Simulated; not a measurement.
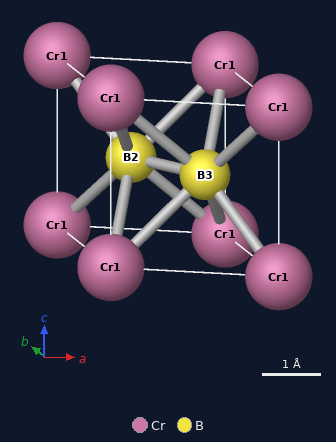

*The structure (ball-and-stick view of the cell of the calculation, seen slightly off an axis; atoms are numbered from 1 in the order of the input). An atom can appear more than once, as a periodic image.*

Near neighbours in the periodic cell (some may lie outside the picture): Cr has 12 B at 2.28 Å; B has 3 B at 1.71 Å and 6 Cr at 2.28 Å.

**Band-structure calculation of CrB2**

CrB2 (3 atoms in the cell), computed with DFT PBE, spin-orbit coupling, plane waves, PAW.

The structure derives from an entry of the Crystallography Open Database. Figures and captions count atoms from 1; the log counts them from 0 in places.

What the program printed:
```
Warning: output.stress: scf.convergence.dr2_threshold = 1e-7 eV (the SCF's general default) is looser than the 3e-10 eV advised for a printed stress (1e-10 eV for each atom of the cell: 3). What an SCF threshold leaves in a stress goes as its square root, and in the free energy as the threshold itself, and one threshold admits the most on a small cell: of the crystals measured, under no hybrid functional and no lock of the moments, on runs that ended without the residual-converged pass, on stresses that held no estimate of that error, the worst erred by over 100 MPa in a component at 1e-7 eV an atom and by under 5 at 1e-10. Set scf.convergence.dr2_threshold to 3e-10 eV or tighter. The threshold is an SCF's pass mark: one that does not reach it within its budget of iterations ends unconverged, or closes short of it on a stop that the run arms, and scf.convergence.dr2_threshold's page says what that costs each kind of run
Warning: checkpoint.read: spin seed differs: saved 0242a13b4e3f…, current 03eb69d57cc7…; the loaded state replaces the seed-built initial guess (but the starting_ns of a DFT+U solve that opens without the state's occupation matrices), so the run may converge into the producing seed's basin, or, where the symmetry group that follows from this deck's starting moments and starting_ns does not hold the saved magnetisation, lose that magnetisation at its first build. Where atoms have moved since the state was saved, this difference can also decide whether moments are moved with them. A self-consistent run of this deck without the state starts from its starting moments and, under a DFT+U term, its starting_ns
scf.n_extra_bands = 24 over 20 filled bands (N_el = 20.0): the run solves 44 bands
Engine: dft, x86_64-unknown-linux-gnu
Pseudopotentials: kind: paw_fr
Pseudopotential: Cr, paw_fr, valence charge 14, recommended cutoff 420 eV (normal), Cr.paw#standard-fr
Pseudopotential: B, paw_fr, valence charge 3, recommended cutoff 420 eV (normal), B.paw#standard-fr
Functional definition: PBE
  parameter kappa = 0.804
  parameter beta = 0.06672455060314922
  exchange = pbe_x(kappa = kappa, mu = beta*pi^2/3)
  correlation = pbe_c(beta = beta)
Crystal: 3 atoms, lattice volume = 22.991 Å³
Basis set: ecut = 420 eV, 407 PW (Γ), exchange–correlation on 40×40×48 points (8 copies of the dense FFT grid, shifted against one another)
Bands: 44, of which v1, the nominal top of the filled ones, is band 20 counted from 1 (19 counted from 0)
Symmetry: 12 space group operations + 12 with time reversal
Magnetic group: BNS 191.240 (UNI 1470), of the structure as read, at distance tolerance 2.8e-5 Å
k-points: 168 of 2352 (time reversal used)
Projection manifold: j_resolved (fully-relativistic pseudo-atomic orbitals)
Non-local potential: Cr, projectors of the file, l = 0: 3, l = 1: 4, l = 2: 6, l = 3: 2
Non-local potential: B, projectors of the file, l = 0: 2, l = 1: 4, l = 2: 2
PAW form: soft (Blöchl's): semilocal exchange-correlation on the pseudo side does not see the compensation charge
PAW one-centre angular grid: Cr, 590 points (default); XC on 64 Gauss nodes
PAW one-centre angular grid: B, 110 points (default); XC on 64 Gauss nodes
Initial density: read from a saved state, or passed on in memory by an earlier SCF of this step, an earlier step, the calling program or the single point that the run made first
Starting moments: Σ|m| = 1.17 μB on 1 of 3 sites; this step starts from the density that it was given
Initial wavefunctions: pseudopotential atomic-orbital guess
Functional: x = pbe(κ = 0.804, μ = 0.2195149727645171), c = pbe(β = 0.06672455060314922)
iter 1 solved again at ethr=9.50e-7 eV; its pass at ethr=3.10e-3 eV (dr2=1.90e-4 eV) is discarded
SCF iter   1: F=—  HF=-3690.715498 eV  |F-HF|=—  |Δ(HF+E_count)|=         —  Δρ=1.30e-6  dr2=8.16e-11  dr2_m=8.38e-11  ethr=9.50e-7  |M|=1.15e0 ∫|m|=1.21e0 μB  |m|>n=0.0e0 m-floor=0.0e0 τ_xc=1.6e-3 mc-row=0.0e0  β_m=0.30  ⟨swp⟩=4.3  Hψ=49882  notcnv=0  defer=9
eigensolver tolerance schedule: the retry pair's looser diagonalisation over-reported the residual by 2327432.94 of it (diagonalisation noise at an unbounded share of the residual, at the tolerance the schedule requests for it); recorded, not acted on — ethr = c·dr2/N_el stays at c = 1.0e-1
preconditioner: auto → none  [metal: Δε(μ)=0.002 eV  Ē_g=16.080 eV  σ=0.050 eV  W_gap=0.02  n_scr=8 (ndim 8)  ℏωp=26.8 eV  f_vac=0.000  D(μ)=2.19/eV (n_scr^D=22)]
SCF iter   2: F=—  HF=-3690.715499 eV  |F-HF|=—  |Δ(HF+E_count)|=   1.79e-6  Δρ=9.06e-7  dr2=8.51e-12  dr2_m=4.33e-11  ethr=1.00e-12  |M|=1.15e0 ∫|m|=1.21e0 μB  |m|>n=0.0e0 m-floor=0.0e0 τ_xc=1.6e-3 mc-row=0.0e0  β_m=0.36  ⟨swp⟩=9.5  Hψ=36639  notcnv=0
SCF iter   3: F=-3690.715499 eV  HF=-3690.715499 eV  |F-HF|=9.09e-12  |Δ(HF+E_count)|=  6.37e-12  Δρ=8.71e-7  dr2=3.36e-12  dr2_m=4.00e-11  ethr=1.00e-12  |M|=1.15e0 ∫|m|=1.21e0 μB  |m|>n=0.0e0 m-floor=0.0e0 τ_xc=1.6e-3 mc-row=0.0e0  ⟨swp⟩=3.0  Hψ=21429  notcnv=0
SCF 1 converged in 3 iterations: F = -3690.715499 eV  dr2 = 3.36e-12
  greatest PAW one-centre occupation: 1.000 electrons in one spin orbital (limit 2), on the Cr atom at site 0 (counted from 0), in its partial waves of l = 0
NSCF: frozen V_eff on 93 k-points
NSCF: frozen V_eff on 480 k-points
SCF converged after 3 iterations
Magnetization: |M| = 1.1451 μB,  M = (+0.0000, +0.0000, +1.1451) μB
Absolute magnetization: 1.2131 μB (∫|m|, with the PAW one-centre terms)
  site 0: m = (-0.0000, +0.0000, +1.0743) μB, |m| = 1.0743 μB  (R = 0.94 Å)
  site 1: m = (+0.0000, -0.0000, -0.0094) μB, |m| = 0.0094 μB  (R = 0.70 Å)
  site 2: m = (+0.0000, +0.0000, -0.0094) μB, |m| = 0.0094 μB  (R = 0.70 Å)
Free energy (F): -3690.715499 eV
Harris-Foulkes:  -3690.715499 eV  (|F-HF|=9.09e-12)
Internal energy: -3690.712757 eV  (E = F + TS)
E sigma→0 (E₀):  -3690.714128 eV
Entropy (-TS):   -0.002742 eV (-0.914 meV/atom)
Fermi energy:    16.866633 eV
--- Per-component energies (eV) ---
  E_band       = -132.240229
  E_kinetic    = 446.782680
  E_local      = -1447.348924  (includes V_loc(G=0)·N_el)
  E_nonlocal   = 102.196602
  E_hartree    = 634.978696
  E_xc         = -206.227660
  E_vxc        = -257.532635  (∫ρ·V_xc dr)
  E_paw        = -1353.454812  (= ΣΔE_a)
  E_vpaw       = -246.295804  (= ΣTr[D̂ρ^β])
  E_aug_tail   = 0.000438  (compensation charges beyond the density's cutoff)
  E_ewald      = -1867.639777
  E_smearing   = -0.002742  (= −TS)
  E_closure    = -0.000000  (closes the sum)
  Σ components = -3690.715499   (vs F -3690.715499, Δ=0.00e0)
--- Forces (eV/Å), atoms counted from 1 ---
  atom   1  Cr     0.00000000     0.00000000     0.00000000
  atom   2  B      0.00000000    -0.00000000     0.00000000
  atom   3  B     -0.00000000     0.00000000     0.00000000
  max |Σ_I F_I| component: 3.70e-17 eV/Å
--- Stress (GPa, compression-positive) ---
        0.014733       0.000000       0.000000
        0.000000       0.014733       0.000000
        0.000000       0.000000       0.030998
  P = ⅓ Tr σ = 0.0202 GPa (0.202 kbar)
--- Band table (eV; the first three rows and the last of 168) ---
  k-point 0: bands = ["-55.7189", "-54.4932", "-27.4825", "-27.3387", "-26.6544", "-26.0020", "-25.6497", "-25.5247", "1.9718", "2.0306", "12.8737", "12.9003", "13.0911", "13.2833", "13.3032", "14.1613", "14.1849", "14.2988", "16.4658", "16.5033", "17.2141", "17.2509", "19.0206", "19.0657", "19.6550", "19.7056", "22.0570", "22.0949", "22.1163", "22.1531", "24.0248", "24.0791", "25.1445", "25.8298", "26.9648", "27.0461", "33.9805", "34.6090", "37.5928", "37.5929", "37.6220", "37.6221", "41.7369", "41.7753"]
  k-point 1: bands = ["-55.7183", "-54.4926", "-27.4824", "-27.3448", "-26.6538", "-26.0027", "-25.6572", "-25.5240", "2.0714", "2.1296", "12.4975", "12.9521", "12.9790", "13.0357", "13.3644", "13.3845", "14.5376", "15.2856", "16.3039", "16.3400", "17.0238", "17.0591", "18.8794", "18.9234", "19.5028", "19.5523", "22.3468", "22.3852", "22.4341", "22.4717", "23.9675", "24.0227", "25.5800", "26.2216", "27.0115", "27.0917", "33.8021", "34.4143", "37.2065", "37.2149", "37.2981", "37.3061", "42.4784", "42.5091"]
  k-point 2: bands = ["-55.7168", "-54.4910", "-27.4823", "-27.3615", "-26.6520", "-26.0046", "-25.6774", "-25.5220", "2.3627", "2.4189", "11.4126", "11.7339", "13.1851", "13.2132", "13.6061", "13.6266", "15.0615", "15.9140", "15.9511", "16.1616", "16.5848", "16.6167", "18.4782", "18.5188", "19.0710", "19.1176", "23.1042", "23.1429", "23.2435", "23.2819", "23.8214", "23.8786", "26.7779", "27.1316", "27.2094", "27.3209", "33.3224", "33.8878", "36.5025", "36.5233", "36.6875", "36.7084", "40.8340", "40.9870"]
  k-point 167: bands = ["-55.6876", "-54.4605", "-27.5846", "-27.4158", "-26.7668", "-26.1108", "-25.7299", "-25.6428", "7.2397", "7.3153", "7.8424", "7.9217", "10.0720", "10.1458", "12.2540", "12.2937", "12.5008", "12.6308", "16.6319", "18.4068", "18.4827", "18.9833", "19.1097", "19.3195", "19.3412", "19.6332", "19.7783", "20.1598", "22.4320", "22.8091", "27.4860", "27.5442", "29.1179", "29.1497", "29.8768", "30.0492", "35.4038", "35.5930", "35.5945", "35.7614", "36.4262", "36.4617", "41.5235", "41.7692"]
--- Löwdin populations: 3 sites ---
  site symbol       q [e]
     0     Cr     13.2990
     1      B      3.3295
     2      B      3.3295
  spilling = 0.002103 (of n_electrons = 20.000000)
```

File populations.tsv:
```
# site	symbol	l	j	q
# orbitals = lowdin
# n_electrons = 20.000000
# spilling = 0.002103
0	Cr	0_3S	0.5	1.980773
0	Cr	0_4S	0.5	0.223404
0	Cr	1_3P	0.5	1.996249
0	Cr	1_3P	1.5	3.992140
0	Cr	2_3D	1.5	2.073594
0	Cr	2_3D	2.5	3.032823
1	B	0_2S	0.5	0.685888
1	B	1_2P	0.5	0.882331
1	B	1_2P	1.5	1.761263
2	B	0_2S	0.5	0.685888
2	B	1_2P	0.5	0.882331
2	B	1_2P	1.5	1.761263
```

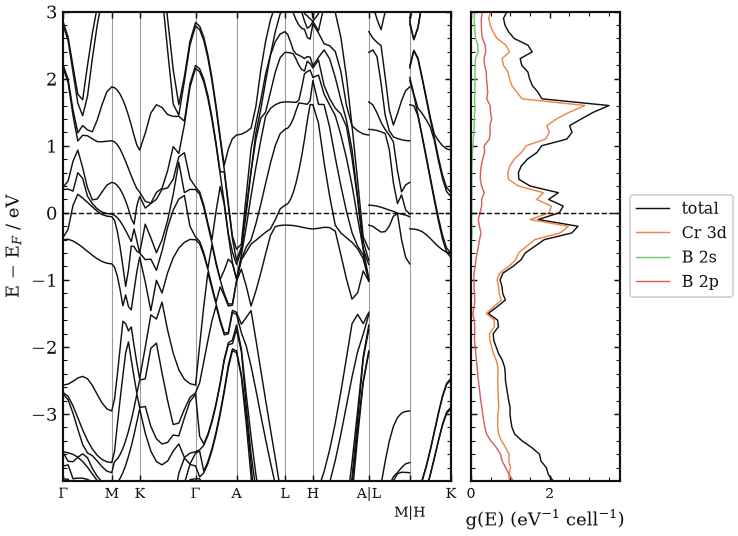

*Band structure along Γ–M–K–Γ–A–L–H–A|L–M|H–K and density of states (projected on Löwdin-orthogonalised atomic shells), with energies from the Fermi level.*

Bands cross the Fermi level: a metal at this level of theory.

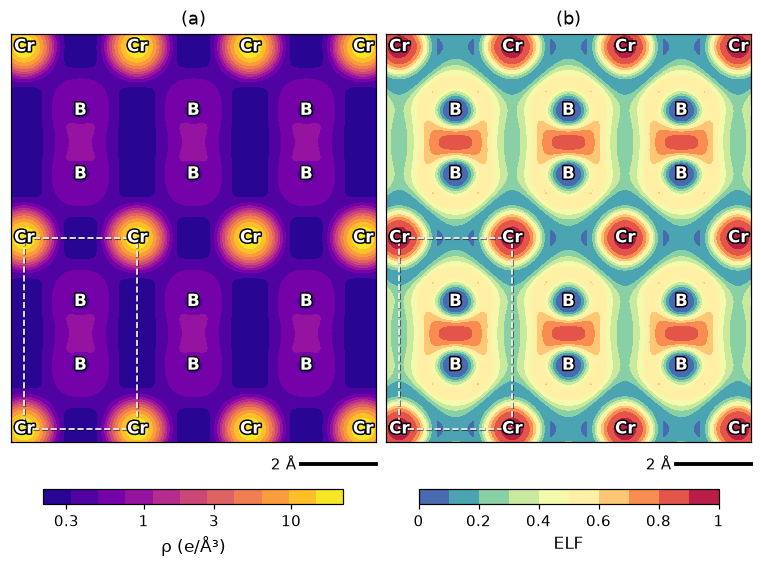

*(a) valence electron density; (b) ELF on the (110) plane of the calculation cell.*

The section cuts through Cr and B sites. Cr–B (2.28 Å): ρ at the midpoint is about 0.4 e/Å³; the ELF is about 0.25 at the midpoint. Away from the nuclei the density in this plane falls to 0.21 e/Å³ at its lowest. The strong features right at Cr lie inside the PAW spheres (semicore, d or f shells) and say nothing about bonding. The fields are those of the smooth PAW valence density.

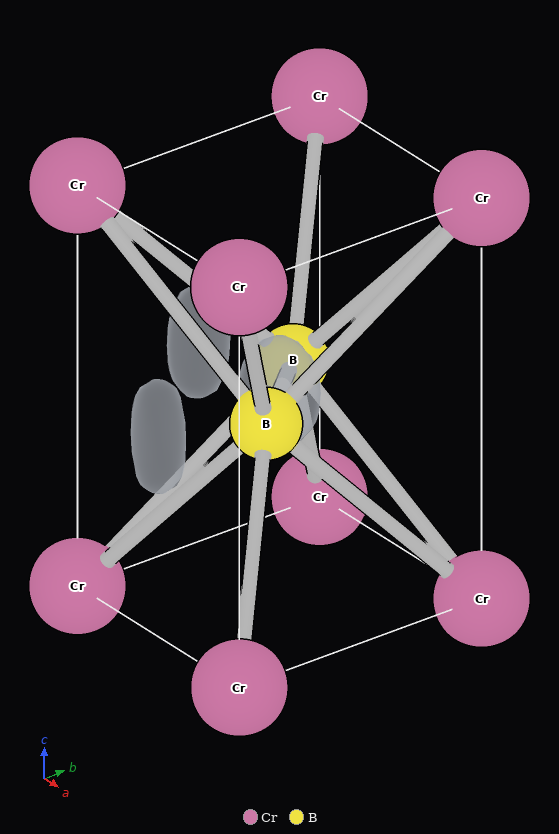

*Isosurface of the ELF at 0.8 (grey), seen slightly off an axis. Core shells and regions of very low density are left out. Sticks mark near contacts. The outline is the calculation cell.*

Values along some short contacts: Cr–B (2.28 Å): the ELF is about 0.25 at the midpoint.

This output came from the following input.

The input:
```yaml
crystal:
  lattice:
    - [2.9600717599, 0.0, 0.0]
    - [-1.4800358799, 2.5634973411, 0.0]
    - [0.0, 0.0, 3.0299088541]
  atoms:
    - { symbol: Cr, position: [0.0, 0.0, 0.0], spin: 1.17, spin_axis: [0.0, 0.0, 1.0] }
    - { symbol: B, position: [0.3333333333, 0.6666666667, 0.5] }
    - { symbol: B, position: [0.6666666667, 0.3333333333, 0.5] }
basis:
  ecutwfc: 420
  ecutrho_ratio: 4
kpoints:
  mp_grid: { grid: [14, 14, 12] }
  band_path:
    path:
      - [[0.0, 0.0, 0.0], [0.5, 0.0, 0.0], [0.33333333, 0.33333333, 0.0], [0.0, 0.0, 0.0], [0.0, 0.0, 0.5], [0.5, 0.0, 0.5], [0.33333333, 0.33333333, 0.5], [0.0, 0.0, 0.5]]
      - [[0.5, 0.0, 0.5], [0.5, 0.0, 0.0]]
      - [[0.33333333, 0.33333333, 0.5], [0.33333333, 0.33333333, 0.0]]
    npoints: 10
hamiltonian:
  xc: pbe
scf:
  occupations: { method: gaussian, width: 0.05 }
  lower_state_search: "off"
  n_extra_bands: 24
output:
  forces: true
  stress: true
  eigenvalues: true
  populations: true
  dos: { projected: true, de: 0.02, nscf_kmesh: { grid: [21, 21, 18] } }
  bader: false
  write_density: true
  write_potential: true
  elf: true
  volumetric_format: npy
magnetization:
  noncollinear: true
  spin_orbit: true
checkpoint:
  read: start.run
  write: ck
  compress: false
  write_wavefunctions: false
  write_every: 100000
```

Launched with:
```bash
dft run input.yaml --threads 4 --pin off --max-ram 7168MiB --backend cpu --events-out ev --progress --plain --runs-dir out
```

Results in brief:

- outcome: converged
- space group (tolerance 0.01 Å): P6/mmm (191)
- electrons treated: 20
- free energy: −3690.7155 eV
- Fermi energy: 16.867 eV
- gap on the k-point mesh: none (metallic)
- net moment of the cell: 1.15 μB
- integrated absolute moment: 1.21 μB
- pressure: 0.02 GPa
- largest force (length of the vector): under 0.001 eV/Å
- hardware: 4 threads of AMD EPYC (Zen 5), 32 GiB of memory available, shared host
- wall time: 13 s (CPU time 50 s)
- peak memory: 0.88 GiB

Warnings of the run: the SCF threshold is looser than advised for the printed stress.
